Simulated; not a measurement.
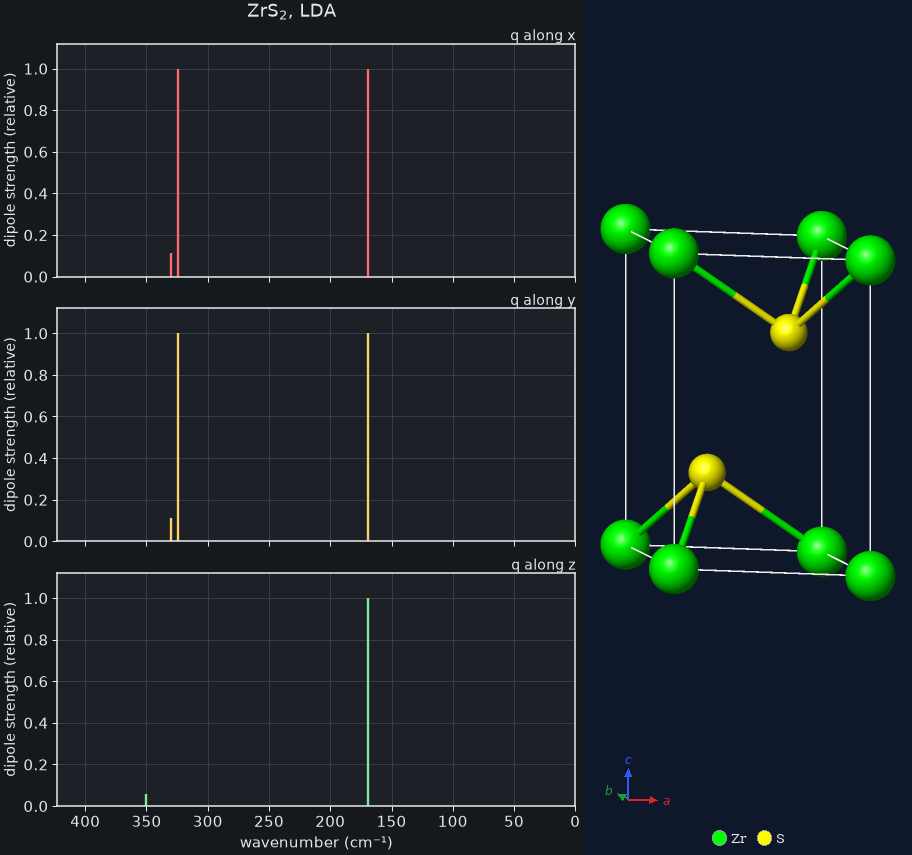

Computed with an electronic-structure code: optical phonons of an insulator on the approach to the zone centre along x, y and z with the field of polar modes, imaginary frequencies are negative, field response on a mesh refined by the program; plane waves with PAW datasets. Level: LDA, no spin polarisation.

- wave cutoff: 420 eV
- k mesh: 12×12×6
- occupations: fixed
- pressure: 1 GPa

Structure:
```yaml
crystal:
  lattice:
    - [3.57806, 0.00000, 0.00000]
    - [-1.78903, 3.09869, 0.00000]
    - [0.00000, 0.00000, 5.56328]
  atoms:
    - { symbol: Zr, position: [0.00000, 0.00000, 0.00000] }
    - { symbol: S, position: [0.33333, 0.66667, 0.26180] }
    - { symbol: S, position: [0.66667, 0.33333, 0.73820] }
```

Caption: Polar optical modes, transverse and longitudinal, for each direction of approach to the zone centre for ZrS₂, space group P-3m1 (No. 164). Each panel is scaled to its strongest line. The conventional cell is drawn beside the plot.

Along x the polar lines lie at 168.8, 324.3, 329.9 cm⁻¹; along y the polar lines lie at 168.8, 324.3, 329.9 cm⁻¹; along z the polar lines lie at 168.8, 350.6 cm⁻¹ (lines above 2 % of the strongest).

Keep in mind: a crossing between the sampled k points may be missed; field response not converged on the k mesh.

Run time: the LDA phonon run behind this took 2.6 min (wall time) on one thread of Intel Xeon Platinum 8488C (Sapphire Rapids), with a peak memory of 1.3 GiB. Launch command: `dft run input.yaml --threads 1 --pin off --max-ram 3072MiB --backend cpu --events-out ev --progress --plain --runs-dir out`. The host was shared, and the program was a development build.
